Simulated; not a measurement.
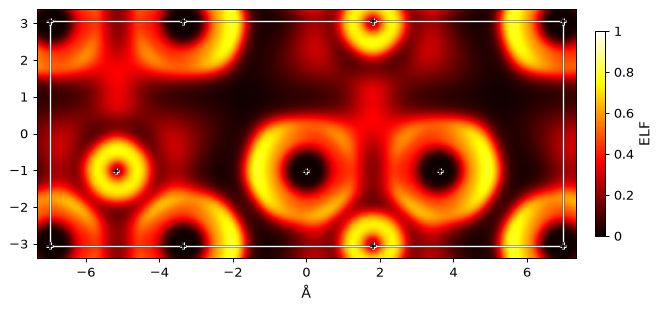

The ELF on a plane through atoms (crosses mark nuclei in the plane).

Method: DFT PBE, scalar-relativistic, plane waves, PAW.

Candidates:
A. Ru, a = 2.71 Å, b = 2.71 Å, c = 4.28 Å, α = 90.00°, β = 90.00°, γ = 120.00°. Space group P6₃/mmc; computed without spin polarisation.
B. HRu₂₀ (slab), a = 5.41 Å, b = 5.41 Å, c = 23.56 Å, α = 90.00°, β = 90.00°, γ = 60.00°. Relaxed with some atoms or directions held in place (force components of up to 0.7 eV/Å remain); computed without spin polarisation.
C. Te₂Mo, a = 3.52 Å, b = 3.52 Å, c = 13.96 Å, α = 90.00°, β = 90.00°, γ = 120.00°. Space group P6₃/mmc; computed pressure about 2 GPa in this cell; computed without spin polarisation.

Q: Which system is this?

A: Candidate C: Te₂Mo on the (110) plane of the conventional cell, which holds Te and Mo. Te–Mo (2.72 Å): the ELF is about 0.55 at the midpoint.

Timing: 3 timed runs behind this (inputs of 2 to 21 atoms) needed 22 s to 6.1 min of wall time each, on 4 to 8 threads of various Arm Neoverse and Intel Xeon processors. The hosts were shared, and the program was a development build.
